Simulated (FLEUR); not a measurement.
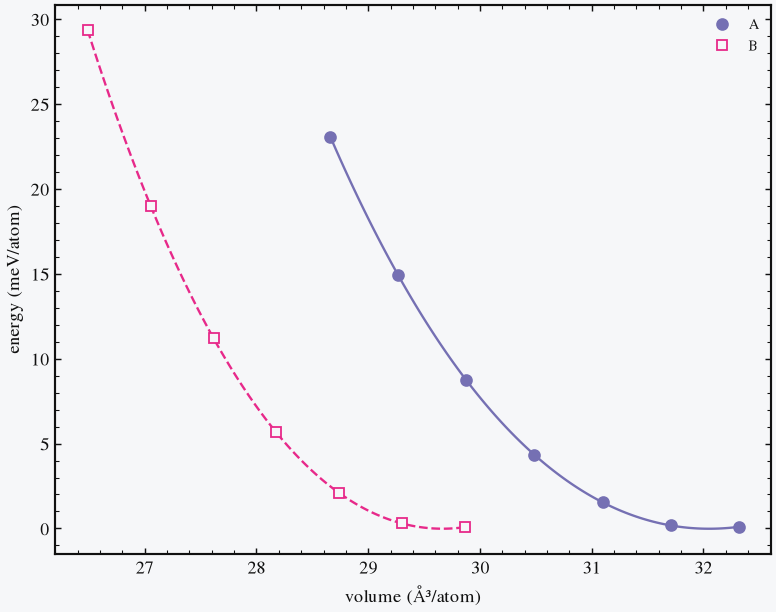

The figure compares two calculations of the energy against volume, each curve from its own zero. The first is for RbCl, space group Pm-3m (No. 221).

The cell holds 2 atoms.

How it was computed, with FLEUR MaX-R8.1 (later development tree): all-electron LAPW DFT, no spin polarisation; energies at scaled volumes of the given cell, shape and fractions fixed, counted from the fit's minimum, third-order Birch-Murnaghan fit. Level: PBE.

```csv
setting,value
k mesh,7×7×7
occupations,Fermi–Dirac
smearing width,0.05 eV
potentials,all electron
program settings,"basis FLAPW, kmax 4.1 1/bohr"
```

In the second, Rb is replaced by Tl on all its sites, which gives TlCl in the same structure.

### Which of A and B is the second calculation, and what did the change do?

B. The equilibrium volume falls from 32.05 to 29.66 Å³/atom (−7.5 %) and the bulk modulus rises from 16.6 to 21.9 GPa (+32 %).

For TlCl, limits of the calculation: spin-orbit coupling left out, heavy elements.

V0 and the bulk modulus come from third-order Birch–Murnaghan fits.
